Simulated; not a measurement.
## Run report: Mo$_{27}$H$_{8}$C$_{3}$O, single-point calculation (part 2 of 2)

The same run, continued: Mo$_{27}$H$_{8}$C$_{3}$O (slab, 39 atoms in the cell); DFT PBE+D3(BJ), scalar-relativistic, plane waves, PAW, no spin polarisation; cutoff 420 eV, 3×3×1 k-mesh, Gaussian smearing of 0.1 eV. The structure derives from an entry of the Crystallography Open Database. It belongs to a series of runs on one base structure; here: the whole at its places in the relaxed adsorbed structure.

### The program's output, continued
```
  k-point 0: bands = ["-58.3411", "-58.2064", "-58.2036", "-58.2008", "-58.1845", "-58.1513", "-58.1312", "-58.0959", "-58.0872", "-58.0614", "-57.9999", "-57.9520", "-57.9139", "-57.9128", "-57.9114", "-57.9049", "-57.8975", "-57.8958", "-57.8830", "-57.8472", "-57.8380", "-57.8280", "-57.8238", "-57.8200", "-57.8078", "-57.8019", "-57.7987", "-32.8850", "-32.8428", "-32.8330", "-32.8268", "-32.8118", "-32.7408", "-32.7314", "-32.7278", "-32.7257", "-32.7236", "-32.7200", "-32.7100", "-32.6978",
      "-32.6921", "-32.6913", "-32.6104", "-32.5948", "-32.5593", "-32.5464", "-32.4190", "-32.4014", "-32.3657", "-32.3016", "-32.2954", "-32.2850", "-32.2820", "-32.2786", "-32.2747", "-32.2733", "-32.2628", "-32.2435", "-32.2427", "-32.2374", "-32.2281", "-32.1857", "-32.1799", "-32.1743", "-32.1723", "-32.1261", "-32.1159", "-32.0946", "-32.0310", "-32.0253", "-32.0236", "-32.0149", "-32.0121", "-32.0091", "-32.0041", "-31.9987", "-31.9402", "-31.9269", "-31.8275", "-31.8242",
      "-31.8075", "-31.8057", "-31.7885", "-31.7848", "-31.7811", "-31.7712", "-31.7246", "-31.7203", "-31.7164", "-31.7115", "-31.7075", "-31.7037", "-31.6903", "-31.6636", "-31.6308", "-31.6197", "-31.5468", "-31.4841", "-31.4738", "-31.4668", "-31.4636", "-31.4478", "-31.4284", "-31.4235", "-31.4181", "-31.4161", "-31.3651", "-31.3642", "-19.8422", "-13.0936", "-10.8517", "-8.5294", "-6.4431", "-5.4630", "-4.7296", "-3.5728", "-3.3663", "-3.0644", "-2.8351", "-2.7101",
      "-2.2065", "-2.0689", "-1.9296", "-1.8823", "-1.8620", "-1.8554", "-1.8467", "-1.7031", "-1.6911", "-1.4382", "-1.3905", "-1.3810", "-1.3598", "-1.3480", "-1.3232", "-1.2757", "-1.2602", "-1.1092", "-0.9861", "-0.9502", "-0.7803", "-0.7766", "-0.7746", "-0.7484", "-0.7209", "-0.6622", "-0.4475", "-0.4388", "-0.3637", "-0.3462", "-0.3178", "-0.2875", "-0.2566", "0.0686", "0.0812", "0.0875", "0.0963", "0.1191", "0.1336", "0.1401",
      "0.2016", "0.2631", "0.2725", "0.2761", "0.3573", "0.4920", "0.5310", "0.7061", "0.8938", "0.9054", "0.9234", "0.9470", "0.9539", "0.9646", "0.9788", "0.9840", "0.9955", "1.0712", "1.3556", "1.4135", "1.4483", "1.5771", "1.6702", "2.1114", "2.1701", "2.1764", "2.1879", "2.2080", "2.2916", "2.3370", "2.3833", "2.4466", "2.5365", "2.6458", "2.6995", "2.7941", "2.8059", "2.8322", "2.8387", "2.8506",
      "2.8985", "2.9049", "2.9373", "3.3549", "3.3869", "3.4493", "3.4654", "3.9151", "3.9347", "4.0717", "4.1284", "4.1390", "4.1444", "4.1941", "4.2118", "4.2310", "4.2518", "4.2748", "4.2875", "4.2926", "4.3218", "4.3278", "4.3920", "4.4506", "4.4556", "4.4684", "4.4943", "4.5218", "4.5272", "4.5401", "4.5504", "4.6558", "4.6823", "4.6947", "4.7203", "4.7213", "4.7451", "4.8433", "4.8883", "4.9270",
      "4.9319", "4.9389", "4.9705"]
  k-point 1: bands = ["-58.3198", "-58.2646", "-58.2041", "-58.1803", "-58.1717", "-58.1536", "-58.1245", "-58.1005", "-58.0829", "-58.0560", "-57.9901", "-57.9571", "-57.9421", "-57.9152", "-57.8993", "-57.8949", "-57.8837", "-57.8827", "-57.8733", "-57.8694", "-57.8604", "-57.8564", "-57.8378", "-57.8106", "-57.8020", "-57.7902", "-57.7768", "-33.0348", "-32.8915", "-32.8797", "-32.8631", "-32.8495", "-32.8181", "-32.8019", "-32.7576", "-32.7281", "-32.7105", "-32.6906", "-32.6621", "-32.6400",
      "-32.6281", "-32.6234", "-32.5820", "-32.5685", "-32.5447", "-32.5224", "-32.5074", "-32.4175", "-32.4102", "-32.3918", "-32.3649", "-32.3399", "-32.3296", "-32.3062", "-32.2942", "-32.2572", "-32.2247", "-32.1914", "-32.1829", "-32.1591", "-32.1209", "-32.1077", "-32.0934", "-32.0763", "-32.0598", "-32.0478", "-32.0427", "-32.0350", "-32.0313", "-32.0079", "-31.9976", "-31.9926", "-31.9890", "-31.9828", "-31.9716", "-31.9486", "-31.9214", "-31.9064", "-31.8995", "-31.8586",
      "-31.8289", "-31.8107", "-31.7981", "-31.7742", "-31.7561", "-31.7504", "-31.7398", "-31.7291", "-31.7234", "-31.7064", "-31.6839", "-31.6747", "-31.6665", "-31.6518", "-31.6366", "-31.6238", "-31.6096", "-31.5526", "-31.5413", "-31.5264", "-31.5170", "-31.5064", "-31.4916", "-31.4487", "-31.4329", "-31.4192", "-31.4145", "-31.4028", "-19.8422", "-13.0937", "-10.8518", "-8.5294", "-6.4425", "-5.4616", "-4.7297", "-3.3743", "-3.1909", "-3.0644", "-2.8272", "-2.7103",
      "-2.2890", "-2.0620", "-1.9918", "-1.8366", "-1.7676", "-1.7557", "-1.6087", "-1.5656", "-1.5489", "-1.5314", "-1.5014", "-1.3540", "-1.3125", "-1.3046", "-1.1871", "-1.1334", "-1.0797", "-1.0391", "-1.0143", "-0.9459", "-0.8921", "-0.8560", "-0.8228", "-0.7839", "-0.7065", "-0.5871", "-0.4447", "-0.2703", "-0.2513", "-0.2401", "-0.2134", "-0.1144", "-0.1012", "-0.0767", "-0.0394", "-0.0147", "0.0411", "0.1049", "0.1163", "0.1268",
      "0.1710", "0.1822", "0.2454", "0.3921", "0.4213", "0.4522", "0.4606", "0.5104", "0.5237", "0.5593", "0.7624", "0.8611", "0.9246", "0.9953", "1.1175", "1.2308", "1.2931", "1.3543", "1.4053", "1.5144", "1.6344", "1.6495", "1.6691", "1.7318", "1.7887", "1.8063", "1.8208", "1.8976", "1.9427", "2.0169", "2.2671", "2.2960", "2.3093", "2.4831", "2.5581", "2.5851", "2.6050", "2.6845", "2.7473", "2.8222",
      "2.8772", "3.0274", "3.0521", "3.1214", "3.1607", "3.2855", "3.4527", "3.4764", "3.5073", "3.5412", "3.6356", "3.7594", "3.8357", "3.8554", "3.9350", "4.0607", "4.0966", "4.1228", "4.1373", "4.1526", "4.1817", "4.1960", "4.3053", "4.3361", "4.3797", "4.3852", "4.4284", "4.5220", "4.5513", "4.6013", "4.6631", "4.6914", "4.6981", "4.7143", "4.7270", "4.7474", "4.7838", "4.8345", "4.9461", "5.0147",
      "5.0783", "5.0850", "5.1614"]
  k-point 2: bands = ["-58.3198", "-58.2645", "-58.2039", "-58.1807", "-58.1719", "-58.1533", "-58.1248", "-58.0999", "-58.0831", "-58.0563", "-57.9896", "-57.9567", "-57.9417", "-57.9158", "-57.9002", "-57.8944", "-57.8840", "-57.8827", "-57.8734", "-57.8696", "-57.8603", "-57.8549", "-57.8412", "-57.8081", "-57.8018", "-57.7865", "-57.7808", "-33.0350", "-32.8905", "-32.8810", "-32.8636", "-32.8493", "-32.8185", "-32.8022", "-32.7565", "-32.7277", "-32.7075", "-32.6940", "-32.6607", "-32.6415",
      "-32.6284", "-32.6223", "-32.5815", "-32.5696", "-32.5449", "-32.5226", "-32.5083", "-32.4152", "-32.4114", "-32.3919", "-32.3648", "-32.3381", "-32.3304", "-32.3055", "-32.2944", "-32.2560", "-32.2245", "-32.1904", "-32.1830", "-32.1596", "-32.1208", "-32.1079", "-32.0927", "-32.0758", "-32.0602", "-32.0489", "-32.0436", "-32.0353", "-32.0305", "-32.0082", "-31.9974", "-31.9936", "-31.9882", "-31.9841", "-31.9713", "-31.9484", "-31.9214", "-31.9075", "-31.8990", "-31.8588",
      "-31.8295", "-31.8110", "-31.7983", "-31.7735", "-31.7562", "-31.7507", "-31.7387", "-31.7288", "-31.7251", "-31.7066", "-31.6846", "-31.6733", "-31.6672", "-31.6497", "-31.6369", "-31.6241", "-31.6091", "-31.5488", "-31.5413", "-31.5282", "-31.5175", "-31.5079", "-31.4932", "-31.4510", "-31.4334", "-31.4174", "-31.4138", "-31.4010", "-19.8422", "-13.0934", "-10.8531", "-8.5282", "-6.4426", "-5.4607", "-4.7230", "-3.3741", "-3.1921", "-3.0602", "-2.8278", "-2.7161",
      "-2.2871", "-2.0765", "-1.9908", "-1.8357", "-1.7595", "-1.7424", "-1.6148", "-1.5710", "-1.5463", "-1.5319", "-1.5090", "-1.3534", "-1.3188", "-1.3126", "-1.2194", "-1.1196", "-1.0765", "-1.0450", "-1.0037", "-0.9414", "-0.8902", "-0.8530", "-0.8210", "-0.7776", "-0.7119", "-0.5851", "-0.4449", "-0.2702", "-0.2525", "-0.2373", "-0.2150", "-0.1157", "-0.0958", "-0.0800", "-0.0347", "-0.0145", "0.0411", "0.1068", "0.1147", "0.1258",
      "0.1669", "0.1877", "0.2475", "0.3916", "0.4254", "0.4516", "0.4633", "0.5121", "0.5222", "0.5571", "0.7611", "0.8576", "0.9246", "0.9897", "1.1154", "1.2289", "1.2926", "1.3563", "1.4101", "1.5121", "1.6311", "1.6554", "1.6587", "1.7298", "1.7875", "1.7941", "1.8230", "1.9025", "1.9457", "2.0169", "2.2723", "2.2966", "2.3197", "2.4829", "2.5607", "2.5848", "2.6020", "2.6838", "2.7484", "2.8198",
      "2.8779", "3.0398", "3.0532", "3.1071", "3.1641", "3.3108", "3.4465", "3.4790", "3.5127", "3.5388", "3.6424", "3.7626", "3.8302", "3.8592", "3.9285", "4.0595", "4.0937", "4.1191", "4.1378", "4.1537", "4.1822", "4.2019", "4.2960", "4.3362", "4.3768", "4.3825", "4.4332", "4.5236", "4.5439", "4.5934", "4.6650", "4.6890", "4.6989", "4.7168", "4.7277", "4.7514", "4.7815", "4.8368", "4.9499", "5.0260",
      "5.0701", "5.0925", "5.1592"]
  k-point 4: bands = ["-58.3106", "-58.2368", "-58.2283", "-58.2263", "-58.1563", "-58.1495", "-58.1153", "-58.1004", "-58.0793", "-58.0526", "-57.9800", "-57.9390", "-57.9385", "-57.9313", "-57.9179", "-57.9155", "-57.8928", "-57.8725", "-57.8695", "-57.8659", "-57.8529", "-57.8402", "-57.8375", "-57.8337", "-57.8167", "-57.7841", "-57.7567", "-33.0011", "-32.9791", "-32.9690", "-32.9365", "-32.9226", "-32.8398", "-32.7601", "-32.7533", "-32.7298", "-32.7024", "-32.6994", "-32.6878", "-32.6608",
      "-32.6289", "-32.6138", "-32.5879", "-32.5278", "-32.5243", "-32.5238", "-32.4923", "-32.4809", "-32.4781", "-32.4713", "-32.3226", "-32.2740", "-32.2698", "-32.2360", "-32.2305", "-32.2183", "-32.2074", "-32.1957", "-32.1922", "-32.1132", "-32.0847", "-32.0675", "-32.0644", "-32.0555", "-32.0419", "-32.0394", "-32.0319", "-32.0216", "-31.9993", "-31.9737", "-31.9720", "-31.9674", "-31.9652", "-31.9205", "-31.9185", "-31.8871", "-31.8774", "-31.8729", "-31.8634", "-31.8517",
      "-31.8295", "-31.7885", "-31.7702", "-31.7683", "-31.7635", "-31.7558", "-31.7502", "-31.7379", "-31.7253", "-31.7057", "-31.6763", "-31.6734", "-31.6594", "-31.6497", "-31.6289", "-31.6185", "-31.6071", "-31.5971", "-31.5803", "-31.5695", "-31.5672", "-31.5259", "-31.5226", "-31.5133", "-31.5066", "-31.5005", "-31.4973", "-31.4938", "-19.8422", "-13.0934", "-10.8531", "-8.5284", "-6.4423", "-5.4599", "-4.7235", "-3.3736", "-3.0754", "-3.0514", "-2.8124", "-2.7170",
      "-2.2671", "-2.0877", "-1.9456", "-1.8556", "-1.7637", "-1.7249", "-1.7008", "-1.6813", "-1.6060", "-1.5890", "-1.5063", "-1.4794", "-1.4170", "-1.2781", "-1.2249", "-1.1170", "-1.0768", "-1.0317", "-0.9942", "-0.9646", "-0.6818", "-0.6804", "-0.6247", "-0.6123", "-0.5217", "-0.2357", "-0.2299", "-0.1737", "-0.1478", "-0.1430", "-0.1361", "-0.0062", "0.0008", "0.0346", "0.0474", "0.0711", "0.0871", "0.1284", "0.1532", "0.1692",
      "0.2115", "0.2188", "0.3290", "0.3688", "0.5060", "0.5516", "0.6075", "0.8292", "0.8750", "0.8868", "0.9004", "0.9539", "0.9628", "0.9681", "1.0999", "1.1319", "1.1406", "1.1624", "1.5489", "1.5790", "1.5884", "1.6114", "1.6204", "1.6766", "1.6928", "1.7497", "1.7643", "1.9286", "1.9354", "2.0551", "2.1048", "2.1135", "2.1335", "2.1654", "2.2232", "2.2424", "2.2443", "2.3047", "2.5019", "2.5986",
      "2.7052", "2.7663", "2.7758", "2.8740", "2.9537", "3.0140", "3.0553", "3.0625", "3.1773", "3.1926", "3.2312", "3.2969", "3.3047", "3.4861", "3.5039", "3.5410", "3.5869", "3.6316", "3.7790", "3.7987", "3.9358", "3.9629", "4.1119", "4.1707", "4.2082", "4.2319", "4.2701", "4.3251", "4.4307", "4.4936", "4.5023", "4.5485", "4.5547", "4.6490", "4.6548", "4.6827", "4.7254", "4.8083", "4.9156", "5.0549",
      "5.0879", "5.1046", "5.2045"]
```

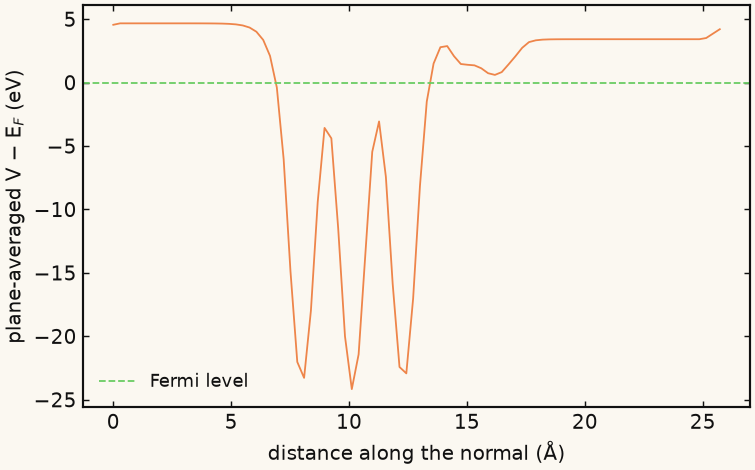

Figure 1. Plane average of the electrostatic potential energy of an electron across the cell, from the Fermi level. The vacuum level lies 3.42 eV above the Fermi level on the upper side and 4.67 eV on the lower.

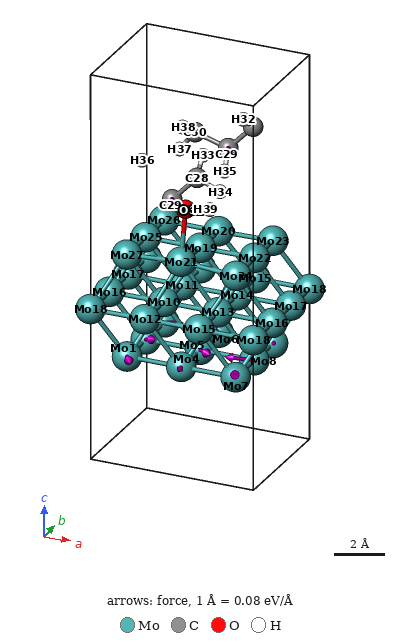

Figure 2. Forces on the atoms as pink arrows (ball-and-stick view of the cell of the calculation, with the vacuum cut short, seen slightly off an axis; atoms are numbered from 1 in the order of the input); the smallest are left out. The largest act on Mo8 (0.10 eV/Å); Mo3, Mo6, Mo7 (0.07 eV/Å); Mo1, Mo2, Mo5 (0.06 eV/Å). The geometry is not a stationary point of this energy.

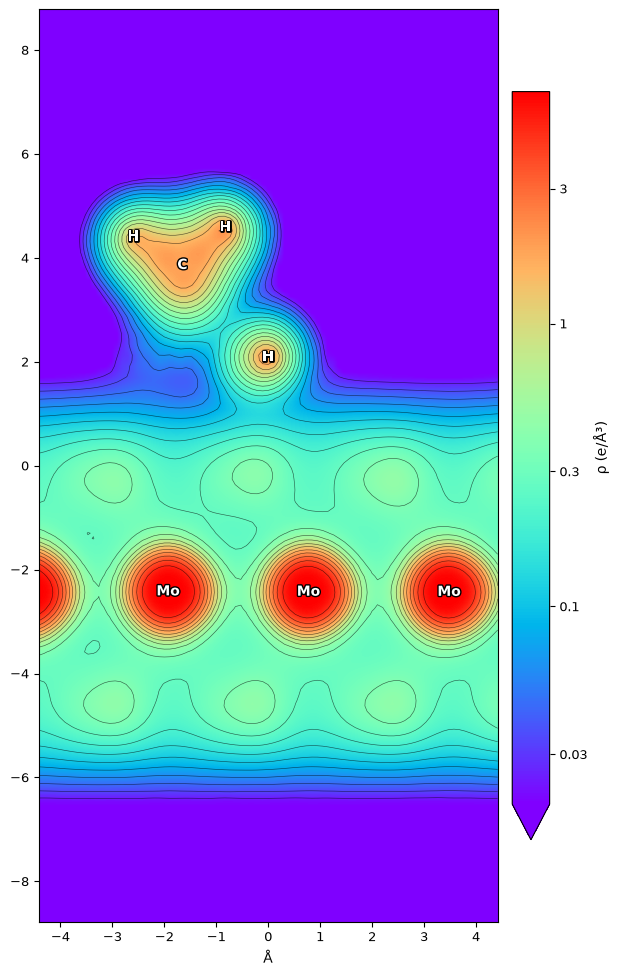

Figure 3. Valence electron density on the (100) plane of the calculation cell, a cut from vacuum to vacuum. Atoms in the plane: Mo, C and H. C–H (1.10 Å): ρ is about 1.9 e/Å³ halfway. The density dies away to nearly zero in the vacuum. The fields are those of the smooth PAW valence density.

The PBE+D3(BJ) single point behind this (39 atoms in its input) needed 21 s (wall time) on 8 threads of Intel Xeon 6975P-C (Granite Rapids), with a peak memory of 7.7 GiB. The command was `dft run input.yaml --threads 8 --pin off --max-ram 20480MiB --backend cpu --events-out ev --progress --plain --runs-dir out`. The host was shared, so the time is rough. The program was a development build.
